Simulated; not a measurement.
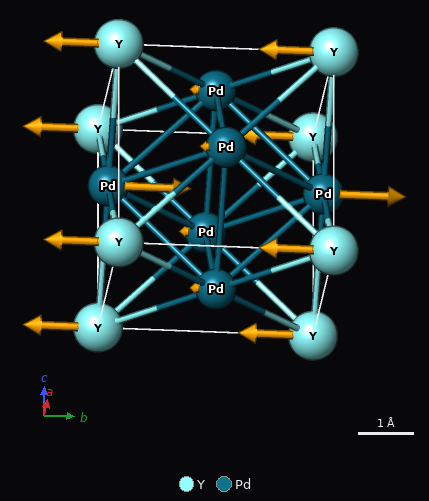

The lowest optical mode of crystalline YPd$_{3}$ at 0.98 times its rest volume, space group Pm-3m (No. 221), at the zone centre. The orange arrows give the relative displacements of the atoms. Style: ball-and-stick. Shown: the cell of the calculation, from a free direction.

All numbers below come from an electronic-structure code, DFT LDA, scalar-relativistic, plane waves, PAW.

Input
```yaml
crystal:
  lattice:
    - [3.9894722902, 0.0, 0.0]
    - [0.0, 3.9894722902, 0.0]
    - [0.0, 0.0, 3.9894722902]
  atoms:
    - { symbol: "Y", position: [0.0, 0.0, 0.0] }
    - { symbol: Pd, position: [0.0, 0.5, 0.5] }
    - { symbol: Pd, position: [0.5, 0.0, 0.5] }
    - { symbol: Pd, position: [0.5, 0.5, 0.0] }
basis:
  ecutwfc: 420
kpoints:
  mp_grid: { grid: [10, 10, 10] }
hamiltonian:
  xc: lda
scf:
  occupations: { method: fermi_dirac, width: 0.15 }
output:
  eigenvalues: true
phonons:
  method: dfpt
  eigenvectors: true
```

Run as
```bash
dft run input.yaml --threads 1 --pin off --max-ram 3072MiB --backend cpu --events-out ev --progress --plain --runs-dir out
```

The frequencies depend somewhat on the k-mesh and the smearing.

### Is the structure stable against all modes at this point?

Yes: this softest mode has a real frequency, and so have all others here. That speaks for this wave vector alone: the rest of the zone wasn't checked in this run. This is the T₁u mode (triply degenerate; one member of the set is drawn) at 140 cm⁻¹, the lowest optical level, infrared-active by symmetry. All motion is along b; the kinetic energy is shared as Pd 64 %, Y 36 %. The crystal is a metal, so free carriers screen the infrared response.

Run time: the LDA phonon run behind this needed 4.6 min (wall time) on one thread of Intel Xeon Platinum 8259CL (Skylake/Cascade Lake), with a peak memory of 1.7 GiB. The host was shared, so the time is rough. The program was a development build.
